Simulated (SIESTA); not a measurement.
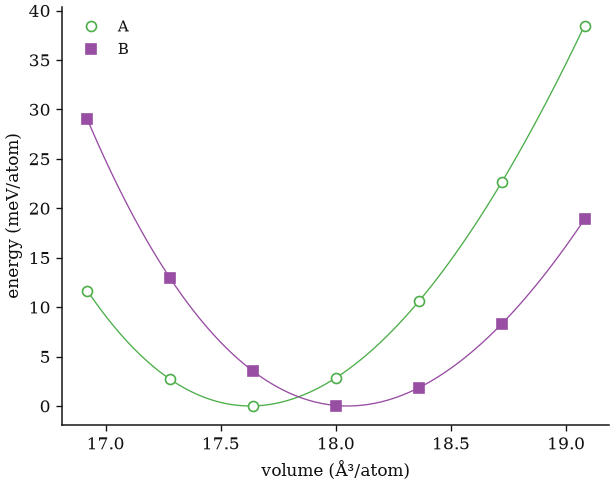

The figure compares two calculations of the energy against volume, each curve from its own zero. The first is for Al₂Au, space group Fm-3m (No. 225).

The cell holds 3 atoms.

Calculation (SIESTA 5.4.2): DFT in numerical atomic orbitals with pseudopotentials, no spin polarisation; energies at scaled volumes of the given cell, shape and fractions fixed, counted from the fit's minimum, third-order Birch-Murnaghan fit. Level: PBEsol.

k mesh 8×8×8; occupations Fermi–Dirac; smearing width 0.05 eV; potentials PseudoDojo 0.4 standard, converted to PSML, two zetas on semicore shells; program settings basis DZP, mesh cutoff 800 Ry.

In the second, the level changes from PBEsol to LDA.

Question: Which of A and B is the second calculation, and what did the change do?

Answer: A. The equilibrium volume falls from 18.05 to 17.63 Å³/atom (−2.3 %) and the bulk modulus rises from 115 to 121 GPa (+5.2 %).

For both, limits of the calculation: mulliken charges mean little with such far-reaching orbitals; short basis over semicore shells; spin-orbit coupling left out, heavy elements.

V0 and the bulk modulus come from third-order Birch–Murnaghan fits.

Wall times with 3 atoms in the input: PBEsol single point (7 runs), 1.8 to 2 min each; LDA single point (7 runs), 1.7 to 2 min each; PBEsol equation of state, 13 min; LDA equation of state, 13 min. They ran on one thread of Intel Xeon Platinum 8488C (Sapphire Rapids). Each time covers all that its run computed. The hosts were shared with other jobs, which can slow a run.
